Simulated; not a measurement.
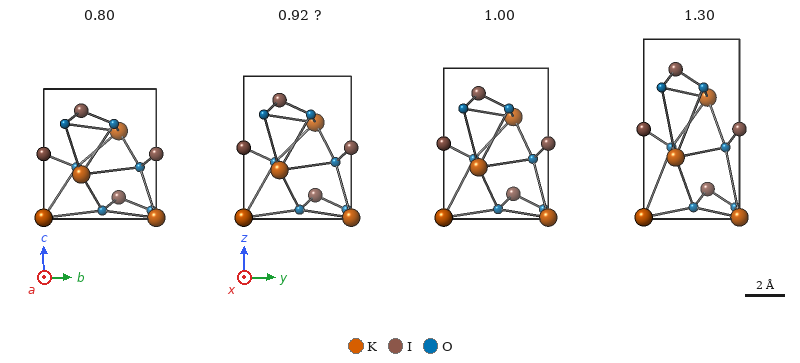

A scan of solid KIO₃ (R3m): the ratio of the cell's length along z to its lengths across, counted as 1 for the reference, is changed at fixed volume (a c/a path), with the atoms kept at their fractional coordinates. x, y and z are the Cartesian axes of the input. Style: ball-and-stick. Shown: the conventional cell (3 times the calculation's cell), along the a axis. Lengths and directions refer to the drawn axes.

Theory: DFT LDA, scalar-relativistic, plane waves, PAW. (plane-wave cutoff 420 eV; k-point mesh 6 × 6 × 6; occupations gaussian; smearing width 0.05 eV; no spin polarisation). Energies (free energies at the smearing named) are counted from the cell as listed in its source, which wasn't relaxed.

```
axial ratio over its reference value  energy change (meV/atom)
                                0.80                      98.4
                                0.85                      48.8
                                0.92                         ?
                                0.96                       1.6
                                1.00                       0.0
                                1.05                       6.7
                                1.10                      21.5
                                1.20                      70.1
                                1.30                     138.0
```

**Fill in the missing row.**

A straight line between the two neighbours gives 18.8 meV/atom. A cubic through the four nearest rows (0.80, 0.85, 0.96, 1.00) gives, with Lagrange weights, (−0.1400)(98.4) + (0.4655)(48.8) + (0.9545)(1.6) + (−0.2800)(0.0) = 10.5 meV/atom. The calculation gives 10.7 meV/atom, so the cubic is 0.2 meV/atom too low and the straight line 8.1 meV/atom too high, as the curve bends upwards here.

The whole profile:

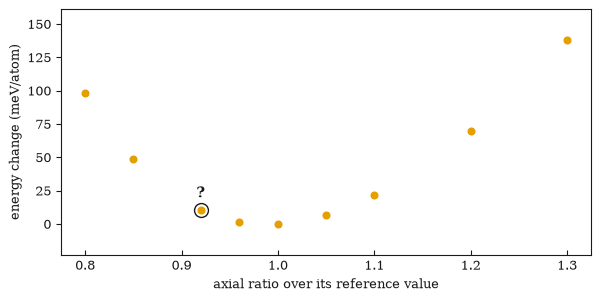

Time and hardware: 9 of the runs behind this (LDA single point; inputs of 5 atoms) took 5.8 to 6.3 s of wall time each (median 6.1 s), on one thread (processor not recorded). Launch command: `dft run input.yaml --threads 1 --pin off --max-ram 1228MiB --backend cpu --events-out ev --progress --plain --runs-dir out`. The program was a development build.
